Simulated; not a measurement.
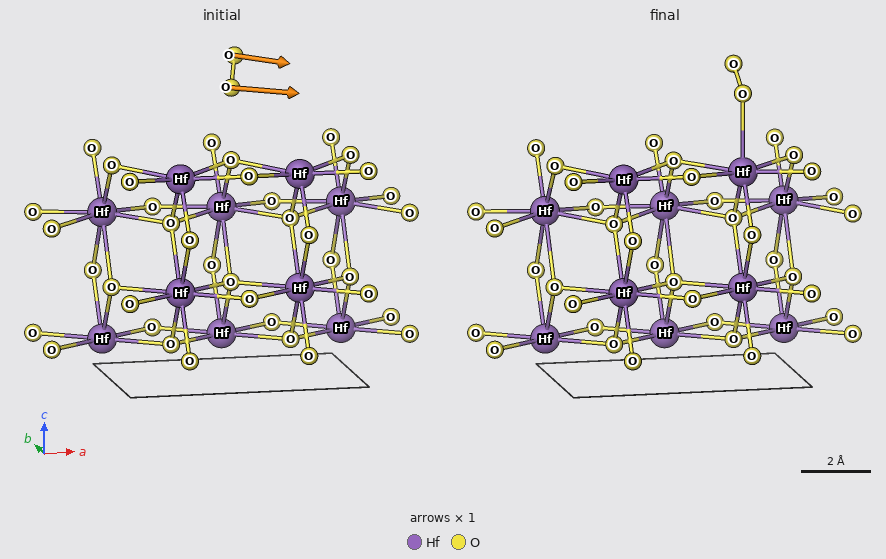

The structure of a slab of composition Hf4O9 (cut from the Fm-3m phase) before (left) and after (right) a constrained relaxation, at one scale. The orange arrows give the displacements, at their true length.

The picture is a ball-and-stick view of the cell of the calculation, outlined in the plane, without the vacuum (origin shifted), seen slightly off an axis.

Case: 1 O2 a cell, tilted, over a top O site. The slab is the (1 1 0) face of HfO2 with O2 on it. 12 atoms are held fixed.

Computed with DFT PBE+D3(BJ), scalar-relativistic, plane waves, PAW. (plane-wave cutoff 420 eV; k-point mesh 2 × 3 × 1; occupations gaussian; smearing width 0.05 eV; collinear spin; dipole correction; atoms relaxed in a fixed cell; force threshold 0.04 eV/Å; at most 100 steps)

> What changed between the two?

Over 19 geometry steps the energy falls by 0.696 eV per cell of the calculation. The largest force component left free by the constraints goes from 1.6 to 0.031 eV/Å. The largest move is that of an O atom, 2.18 Å within the plane. By element the largest moves are O 2.18 Å, Hf 0.06 Å. The cell stays as it was. Near-neighbour distances that change, for instance: Hf–O 3.250 → 2.357 Å, Hf–Hf 3.407 → 3.463 Å, Hf–O 2.030 → 2.069 Å, Hf–O 2.119 → 2.080 Å. New near contacts form: Hf–O (3.25 → 2.36 Å). Among the angles between lasting bonds that change: O–Hf–O 166.9° → 170.5°, O–Hf–O 116.2° → 114.2°.

Limits of the set-up: the k-point mesh may be coarse for a cell with partly filled bands; the periodic images lie only 5.1 Å apart, so the values are limited by the cell's size.

Timing: the PBE+D3(BJ) relaxation behind this (26 atoms in its input) took 7.3 min of wall time on 8 threads of Intel Xeon 6975P-C (Granite Rapids), with a peak memory of 4.6 GiB. The command was `dft run input.yaml --threads 8 --pin off --max-ram 20480MiB --backend cpu --events-out ev --progress --plain --runs-dir out`. The host was shared, and the program was a development build.
